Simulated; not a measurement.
W4HCO8: geometry relaxation (part 3 of 3)

W4HCO8 (slab, 14 atoms in the cell); DFT PBE, scalar-relativistic, plane waves, PAW, no spin polarisation; cutoff 420 eV, 11×6×1 k-mesh, Gaussian smearing of 0.1 eV. The structure derives from an entry of the Crystallography Open Database. The input holds or restrains some coordinates. It belongs to a series of runs on one base structure; here: CH put at a top O site.

## Trajectory as extended XYZ, continued
```
14
Lattice="2.7000 0.0000 0.0000 0.0000 4.9967 0.0000 0.0000 0.0000 29.7891" Properties=species:S:1:pos:R:3:forces:R:3 step=16 energy=-46340.68125
O     1.3500    1.0970    8.5000    0.0000  -2.5389   1.5717
W     0.0000    0.0000    9.5970    0.0000   4.4633  -0.9601
O     1.3500    3.8996   10.6941    0.0000  -0.9457   0.1753
O     0.0000    1.4013   10.9983    0.0000  -1.0872  -0.4111
W     1.3500    2.4983   12.0954    0.0000  -0.1194  -0.3052
O     0.0000    3.5954   13.1924    0.0000  -0.0239   0.0238
O     1.3500    1.0898   13.5510    0.0000   0.0383  -0.0130
W     0.0000   -0.0355   14.5884    0.0000   0.0739   0.1370
O     1.3500    3.8174   15.7405    0.0000   0.0186  -0.0521
O     0.0000    1.2797   16.1515    0.0000  -0.0541  -0.1464
W     1.3500    2.4804   17.0521    0.0000  -0.0279   0.1636
O     0.0000    3.3530   18.3932    0.0000   0.2134   0.1361
C     0.0000    4.3585   19.2959    0.0000  -0.1676  -0.1036
H     0.0000    3.9647   20.3411    0.0000   0.1569  -0.2165
14
Lattice="2.7000 0.0000 0.0000 0.0000 4.9967 0.0000 0.0000 0.0000 29.7891" Properties=species:S:1:pos:R:3:forces:R:3 step=19 energy=-46340.87729
O     1.3500    1.0970    8.5000    0.0000  -2.5330   1.5708
W     0.0000    0.0000    9.5970    0.0000   4.4601  -0.9308
O     1.3500    3.8996   10.6941    0.0000  -0.9560   0.1781
O     0.0000    1.4013   10.9983    0.0000  -1.0848  -0.4303
W     1.3500    2.4983   12.0954    0.0000  -0.1871  -0.1860
O     0.0000    3.5954   13.1924    0.0000  -0.1089   0.0980
O     1.3500    1.0749   13.5505    0.0000   0.0506  -0.0087
W     0.0000   -0.0411   14.6059    0.0000   0.1056   0.2074
O     1.3500    3.8021   15.7650    0.0000   0.1418  -0.1041
O     0.0000    1.3035   16.1200    0.0000   0.0180  -0.1973
W     1.3500    2.4638   17.0924    0.0000  -0.5473   0.0006
O     0.0000    3.5070   18.3445    0.0000  -0.1779  -0.3119
C     0.0000    4.6664   18.9871    0.0000   0.5226   0.5842
H     0.0000    4.4977   20.1018    0.0000   0.2979  -0.4736
14
Lattice="2.7000 0.0000 0.0000 0.0000 4.9967 0.0000 0.0000 0.0000 29.7891" Properties=species:S:1:pos:R:3:forces:R:3 step=22 energy=-46341.18934
O     1.3500    1.0970    8.5000    0.0000  -2.5178   1.5659
W     0.0000    0.0000    9.5970    0.0000   4.4413  -0.8851
O     1.3500    3.8996   10.6941    0.0000  -0.9254   0.1214
O     0.0000    1.4013   10.9983    0.0000  -1.0780  -0.4849
W     1.3500    2.4983   12.0954    0.0000  -0.1698  -0.0815
O     0.0000    3.5954   13.1924    0.0000  -0.1392   0.1475
O     1.3500    1.0701   13.5336    0.0000   0.0041  -0.0091
W     0.0000   -0.0333   14.6144    0.0000  -0.0564   0.0222
O     1.3500    3.8223   15.7675    0.0000   0.1452  -0.1750
O     0.0000    1.3724   16.0318    0.0000   0.0887   0.0300
W     1.3500    2.4523   17.1056    0.0000  -0.2190   0.0231
O     0.0000    3.7161   18.2166    0.0000   0.1519   0.0572
C     0.0000    4.9882   18.6691    0.0000   0.1259  -0.0075
H     0.0000    4.9959   19.7866    0.0000   0.1496  -0.3267
14
Lattice="2.7000 0.0000 0.0000 0.0000 4.9967 0.0000 0.0000 0.0000 29.7891" Properties=species:S:1:pos:R:3:forces:R:3 step=24 energy=-46341.29759
O     1.3500    1.0970    8.5000    0.0000  -2.5061   1.5597
W     0.0000    0.0000    9.5970    0.0000   4.4294  -0.8622
O     1.3500    3.8996   10.6941    0.0000  -0.8675   0.0574
O     0.0000    1.4013   10.9983    0.0000  -1.0551  -0.5388
W     1.3500    2.4983   12.0954    0.0000  -0.0588  -0.2168
O     0.0000    3.5954   13.1924    0.0000  -0.1299   0.1274
O     1.3500    1.0724   13.5000    0.0000  -0.0179  -0.0066
W     0.0000   -0.0116   14.5956    0.0000  -0.0251  -0.0677
O     1.3500    3.8818   15.7388    0.0000   0.0638  -0.2323
O     0.0000    1.4514   15.9463    0.0000   0.0933   0.1350
W     1.3500    2.4870   17.0670    0.0000  -0.1901   0.0277
O     0.0000    3.8614   18.1010    0.0000   0.0604   0.2084
C     0.0000    5.1559   18.4776    0.0000   0.1293  -0.0889
H     0.0000    5.2409   19.5829    0.0000   0.0744  -0.1034
14
Lattice="2.7000 0.0000 0.0000 0.0000 4.9967 0.0000 0.0000 0.0000 29.7891" Properties=species:S:1:pos:R:3:forces:R:3 step=27 energy=-46341.33232
O     1.3500    1.0970    8.5000    0.0000  -2.4978   1.5557
W     0.0000    0.0000    9.5970    0.0000   4.4243  -0.8532
O     1.3500    3.8996   10.6941    0.0000  -0.8294   0.0198
O     0.0000    1.4013   10.9983    0.0000  -1.0505  -0.5882
W     1.3500    2.4983   12.0954    0.0000   0.0460  -0.2666
O     0.0000    3.5954   13.1924    0.0000  -0.0705   0.1224
O     1.3500    1.0725   13.4787    0.0000  -0.0058   0.0196
W     0.0000    0.0040   14.5859    0.0000   0.0090  -0.0370
O     1.3500    3.9110   15.7095    0.0000  -0.0321  -0.0280
O     0.0000    1.5001   15.9177    0.0000  -0.0005  -0.0060
W     1.3500    2.5137   17.0611    0.0000  -0.0201   0.0211
O     0.0000    4.0213   18.0742    0.0000   0.1662   0.0493
C     0.0000    5.3330   18.3756    0.0000  -0.1333   0.0700
H     0.0000    5.4944   19.4714    0.0000  -0.0057  -0.0784
14
Lattice="2.7000 0.0000 0.0000 0.0000 4.9967 0.0000 0.0000 0.0000 29.7891" Properties=species:S:1:pos:R:3:forces:R:3 step=29 energy=-46341.33456
O     1.3500    1.0970    8.5000    0.0000  -2.4974   1.5567
W     0.0000    0.0000    9.5970    0.0000   4.4244  -0.8583
O     1.3500    3.8996   10.6941    0.0000  -0.8352   0.0272
O     0.0000    1.4013   10.9983    0.0000  -1.0541  -0.5899
W     1.3500    2.4983   12.0954    0.0000   0.0261  -0.2265
O     0.0000    3.5954   13.1924    0.0000  -0.0699   0.0839
O     1.3500    1.0727   13.4827    0.0000  -0.0006  -0.0025
W     0.0000    0.0003   14.5872    0.0000  -0.0016   0.0011
O     1.3500    3.8976   15.7011    0.0000   0.0011  -0.0002
O     0.0000    1.4913   15.9270    0.0000   0.0082   0.0058
W     1.3500    2.5100   17.0677    0.0000  -0.0070   0.0039
O     0.0000    4.0824   18.0728    0.0000  -0.0115  -0.0221
C     0.0000    5.3794   18.3795    0.0000  -0.0055   0.0132
H     0.0000    5.5475   19.4718    0.0000   0.0228   0.0081
14
Lattice="2.7000 0.0000 0.0000 0.0000 4.9967 0.0000 0.0000 0.0000 29.7891" Properties=species:S:1:pos:R:3:forces:R:3 step=32 energy=-46341.33705
O     1.3500    1.0970    8.5000    0.0000  -2.4906   1.5560
W     0.0000    0.0000    9.5970    0.0000   4.4159  -0.8621
O     1.3500    3.8996   10.6941    0.0000  -0.8352   0.0263
O     0.0000    1.4013   10.9983    0.0000  -1.0552  -0.6022
W     1.3500    2.4983   12.0954    0.0000   0.0382  -0.1101
O     0.0000    3.5954   13.1924    0.0000  -0.0170   0.0827
O     1.3500    1.0727   13.4844    0.0000   0.0048   0.0115
W     0.0000    0.0007   14.5957    0.0000   0.0157   0.0302
O     1.3500    3.8909   15.6912    0.0000   0.0534   0.0014
O     0.0000    1.5012   15.9448    0.0000  -0.1354  -0.0883
W     1.3500    2.5168   17.0904    0.0000  -0.0093  -0.0580
O     0.0000    4.2816   18.0529    0.0000  -0.2307  -0.0046
C     0.0000    5.5498   18.3771    0.0000   0.3350  -0.0967
H     0.0000    5.7593   19.4606    0.0000  -0.0895   0.1138
14
Lattice="2.7000 0.0000 0.0000 0.0000 4.9967 0.0000 0.0000 0.0000 29.7891" Properties=species:S:1:pos:R:3:forces:R:3 step=34 energy=-46341.34003
O     1.3500    1.0970    8.5000    0.0000  -2.4908   1.5551
W     0.0000    0.0000    9.5970    0.0000   4.4182  -0.8596
O     1.3500    3.8996   10.6941    0.0000  -0.8318   0.0248
O     0.0000    1.4013   10.9983    0.0000  -1.0541  -0.6043
W     1.3500    2.4983   12.0954    0.0000   0.0222  -0.1386
O     0.0000    3.5954   13.1924    0.0000  -0.0621   0.0265
O     1.3500    1.0723   13.4827    0.0000  -0.0001  -0.0045
W     0.0000   -0.0014   14.5918    0.0000  -0.0040  -0.0040
O     1.3500    3.8929   15.6857    0.0000  -0.0405  -0.0287
O     0.0000    1.4895   15.9329    0.0000   0.0449   0.0164
W     1.3500    2.5108   17.0789    0.0000   0.0434   0.0579
O     0.0000    4.2845   18.0426    0.0000   0.1611   0.0339
C     0.0000    5.5700   18.3641    0.0000  -0.2286  -0.0947
H     0.0000    5.7466   19.4557    0.0000   0.0223   0.0199
14
Lattice="2.7000 0.0000 0.0000 0.0000 4.9967 0.0000 0.0000 0.0000 29.7891" Properties=species:S:1:pos:R:3:forces:R:3 step=37 energy=-46341.34125
O     1.3500    1.0970    8.5000    0.0000  -2.4916   1.5557
W     0.0000    0.0000    9.5970    0.0000   4.4191  -0.8612
O     1.3500    3.8996   10.6941    0.0000  -0.8328   0.0257
O     0.0000    1.4013   10.9983    0.0000  -1.0545  -0.6034
W     1.3500    2.4983   12.0954    0.0000   0.0321  -0.1505
O     0.0000    3.5954   13.1924    0.0000  -0.0527   0.0342
O     1.3500    1.0725   13.4823    0.0000  -0.0033  -0.0015
W     0.0000   -0.0005   14.5911    0.0000  -0.0068   0.0079
O     1.3500    3.8903   15.6845    0.0000   0.0039   0.0144
O     0.0000    1.4942   15.9323    0.0000  -0.0174   0.0007
W     1.3500    2.5125   17.0793    0.0000  -0.0042  -0.0138
O     0.0000    4.2531   18.0433    0.0000   0.0295   0.0026
C     0.0000    5.5353   18.3633    0.0000  -0.0266   0.0020
H     0.0000    5.7152   19.4555    0.0000   0.0054  -0.0129
```

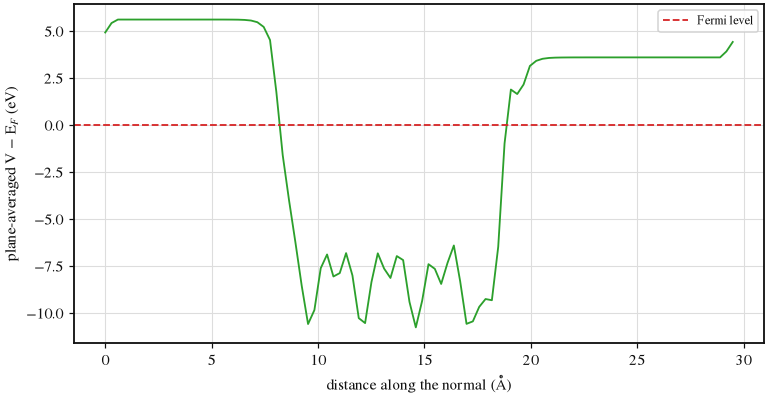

Plane average of the electrostatic potential energy of an electron across the cell, from the Fermi level. The vacuum level lies 3.59 eV above the Fermi level on the upper side and 5.60 eV on the lower.

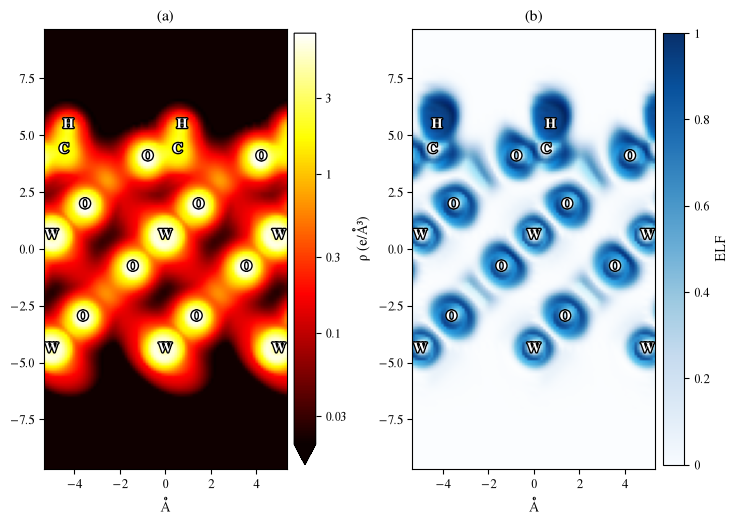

(a) valence electron density; (b) electron localisation function on the (100) plane of the calculation cell, a cut from vacuum to vacuum. Atoms in the plane: W, O, C and H. C–H (1.11 Å): the density is about 2 e/Å³ at the midpoint; the ELF climbs to about 1 towards the hydrogen, as it does in any bond to H (a covalent bond by its length). C–O (1.32 Å): ρ is about 2.5 e/Å³ halfway; the ELF peaks at about 0.85 between the atoms (a shared but strongly polarised pair). W–O (1.98 Å): the density is about 0.92 e/Å³ at the midpoint; the ELF peaks at about 0.80 in the valence shell of O, 0.6 Å from its nucleus, and drops to about 0.25 between the two atoms (a polar contact without a shared pair, in a metal). W–O (2.01 Å): the density is about 0.82 e/Å³ at the midpoint; the ELF peaks at about 0.85 in the valence shell of O, 0.6 Å from its nucleus, and drops to about 0.15 between the two atoms (a polar contact without a shared pair, in a metal). The density dies away to nearly zero in the vacuum. The strong features right at W lie inside the PAW spheres (semicore, d or f shells) and say nothing about bonding. The plotted fields are those of the smooth pseudo-waves, so they aren't physical inside the PAW spheres.

The run was set up as follows.

## The input
```yaml
crystal:
  lattice:
    - [2.7000042463, 0.0, 0.0]
    - [0.0, 4.9966657498, 0.0]
    - [0.0, 0.0, 29.7890709795]
  atoms:
    - { symbol: O, position: [0.5, 0.2195536448, 0.2853395464] }
    - { symbol: W, position: [0.0, 0.0, 0.322166347] }
    - { symbol: O, position: [0.5, 0.7804463552, 0.3589931476] }
    - { symbol: O, position: [0.0, 0.2804463552, 0.369206978] }
    - { symbol: W, position: [0.5, 0.5, 0.4060337787] }
    - { symbol: O, position: [0.0, 0.7195536448, 0.4428605793] }
    - { symbol: O, position: [0.5, 0.2211484586, 0.4547258629] }
    - { symbol: W, position: [0.0, -0.0055958408, 0.4893621096] }
    - { symbol: O, position: [0.5, 0.7689547318, 0.5279612316] }
    - { symbol: O, position: [0.0, 0.2473308365, 0.5435430055] }
    - { symbol: W, position: [0.5, 0.4956092283, 0.571103619] }
    - { symbol: O, position: [0.0, 0.5457640815, 0.6174338227] }
    - { symbol: C, position: [0.0, 0.5457640815, 0.6651023117] }
    - { symbol: H, position: [0.0, 0.5457640815, 0.7020286059] }
basis:
  ecutwfc: 420
kpoints:
  mp_grid: { grid: [11, 6, 1] }
hamiltonian:
  xc: pbe
scf:
  occupations: { method: gaussian, width: 0.1 }
output:
  forces: true
  eigenvalues: true
  write_density: true
  write_potential: true
  elf: true
  volumetric_format: npy
relax:
  adjacent_minimum: "off"
  f_tol: 0.03
  max_steps: 70
  constraints: [{ sites: [0, 1, 2, 3, 4, 5] }]
efield:
  axis: 3
  dipole_correction: true
  ramp_width: 0.04
```

Run as:
```bash
dft run input.yaml --threads 2 --pin off --max-ram 5120MiB --backend cpu --events-out ev --progress --plain --runs-dir out
```

## Results in brief

| quantity | value |
| --- | --- |
| outcome | converged under the restraints of the input |
| electrons treated | 109 |
| free energy | −46341.3413 eV |
| work function, top face | 3.59 eV |
| work function, bottom face | 5.60 eV |
| Fermi energy | 2.123 eV |
| gap on the k-point mesh | none (metallic) |
| final volume | 401.88 Å³ |
| work function (upper face) | 3.59 eV |
| largest force (length of the vector) at the end, held atoms and coordinates included | 4.502 eV/Å |
| hardware | 2 threads of Intel Xeon (Sapphire Rapids), 32 GiB of memory available, shared host |
| wall time | 17 min (CPU time 33 min) |
| peak memory | 1.1 GiB |

The program warns: the exchange-correlation potential is rough where the density is thin. Spin–orbit coupling is left out, which matters for W. The cell holds an odd number of electrons but the run has no spin polarisation.
